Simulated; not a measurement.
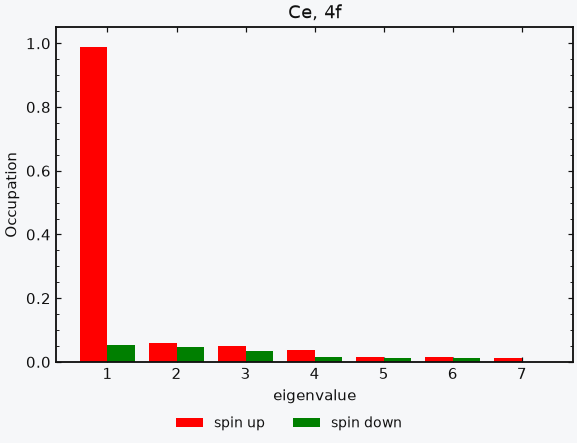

Eigenvalues of the local occupation matrix of the f shell (Löwdin-orthogonalised atomic projectors).

The material is CeMg7F16 (defect cell), 24 atoms in the cell.

Computed with an electronic-structure code: DFT PBEsol+U, scalar-relativistic, plane waves, PAW, Ueff = 5 eV on Ce f, spin-polarised, one k point, Γ, Gaussian smearing of 0.02 eV.

What configuration do these occupations show?

Counting eigenvalues over 0.6 as filled, Ce has 1 filled f state (f¹), 1 up and 0 down; the eigenvalues sum to 1.4. The small eigenvalues come from mixing with neighbours' orbitals.

The run may have settled in a state above the lowest, so this need not be the ground state. The k mesh is coarse for this system.

Cost: the PBEsol+U single point behind this (24 atoms in its input) took 4.1 s of wall time on 8 threads of Arm Neoverse V1, with a peak memory of 0.56 GiB. The host was shared, and the program was a development build.
